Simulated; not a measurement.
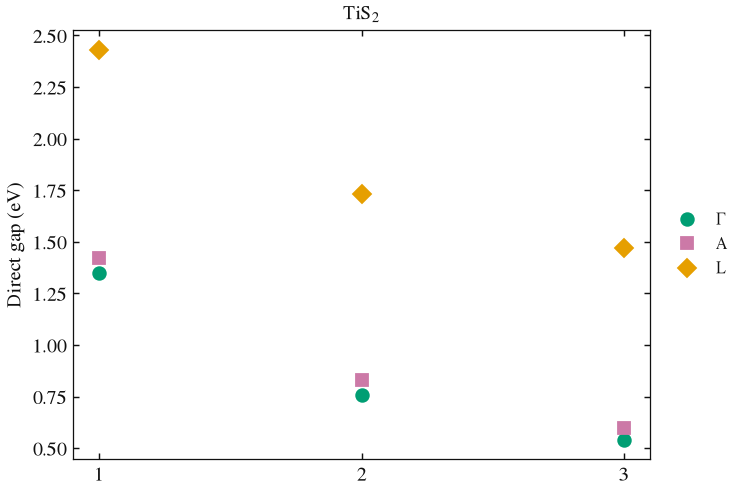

Direct gap at each named k point, by several methods on one cell of CdI2-type TiS2, space group P-3m1, 3 atoms in the cell, relaxed with r2SCAN+rVV10, then under +3.83 % hydrostatic strain; a = 3.541 Å, c = 5.961 Å (hexagonal axes). All runs are without spin-orbit coupling and carry no moments. The names follow the standardised cell of this lattice; in reduced coordinates of the cell that was run, A is (0, 0, 0.5) and L is (0, 0.5, 0.5). The smallest gap is indirect or lies off these points.

Q: Which column is which method? They are HSE06, r2SCAN and PBE.

A: 1 is HSE06; 2 is r2SCAN; 3 is PBE.

```csv
method,program,Γ (eV),A (eV),L (eV)
PBE,unnamed code,0.54,0.60,1.47
r2SCAN,unnamed code,0.76,0.83,1.73
HSE06,unnamed code,1.35,1.42,2.43
```

Q: Does HSE06 open these direct gaps by one amount over PBE?

A: The shifts are +0.81 eV at Γ, +0.82 eV at A and +0.96 eV at L, and at points that aren't plotted +1.01 eV (M), +1.32 eV (K) and +1.32 eV (H): over the named points that both runs hold, a spread of 0.51 eV on a mean of 1.04 eV, so one shift doesn't describe them.

Settings. PBE: built-in PAW set, 12×12×4 k mesh, 420 eV cutoff, Fermi-Dirac smearing of 0.02 eV. r2SCAN: built-in PAW set, 12×12×4 k mesh, 500 eV cutoff, fixed occupations. HSE06: built-in PAW set, 6×6×4 k mesh, 420 eV cutoff, fixed occupations.

LDA, GGA and most meta-GGA functionals understate gaps. r2SCAN and HSE06: the PAW data sets were made with another functional. HSE06: the k mesh is thin for exact exchange. Over all k points computed the smallest gap is 0.31 eV in PBE, 0.53 eV in r2SCAN and 1.11 eV in HSE06, from the valence top at (−0.068, 0.062, 0) in reduced coordinates to the conduction bottom at L. The names follow the standardised cell of this lattice; in reduced coordinates of the cell that was run, M is (0, 0.5, 0), K is (−0.333, 0.333, 0) and H is (−0.333, 0.333, 0.5).

Wall-clock times with 3 atoms in the input: PBE single point, 3.3 s; r2SCAN single point, 7.2 s; HSE06 single point, 60 s. They ran on 4 threads of Arm Neoverse V1. Launch command: `dft run input.yaml --threads 4 --pin off --max-ram 4608MiB --backend cpu --events-out ev --progress --plain --runs-dir out`. This isn't a like-for-like benchmark. The hosts were shared, so the times are rough. The program was a development build.
